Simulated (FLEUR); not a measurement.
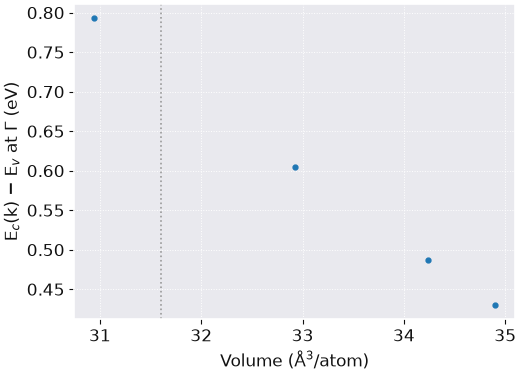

Lowest conduction level at Γ, counted from the valence-band top at Γ. One run is left out (dotted line).

System: zincblende CdTe, space group F-43m (No. 216), 2 atoms in the primitive cell. The cell is scaled uniformly. FLEUR; LDA (Moruzzi-Janak-Williams), all-electron, no spin polarisation, no spin-orbit coupling, 7×7×7 k mesh.

```
       volume  Γ (eV)
30.95 Å³/atom    0.79
32.92 Å³/atom    0.60
34.24 Å³/atom    0.49
34.90 Å³/atom    0.43
```

> Estimate the values at 31.60 Å³/atom.

A fit through the other points against the logarithm of the volume gives 0.73 eV at Γ (a straight line). The run itself gives 0.73 eV, within 0.01 eV of the estimate.

> What is the deformation potential dE/d ln V?

A straight line against ln V has a slope of −3.0 eV at Γ.

Spin-orbit coupling is left out, which matters for Te. LDA, GGA and most meta-GGA functionals understate gaps.

Cost: 5 timed runs behind this (inputs of 2 atoms) took 40 to 52 s of wall time each (median 45 s), on one thread of AMD EPYC 9R45 (Zen 5). Launch command: `inpgen -f crystal.txt -profile fastHighL; fleur_MPI`. The hosts were shared, so the times are rough.
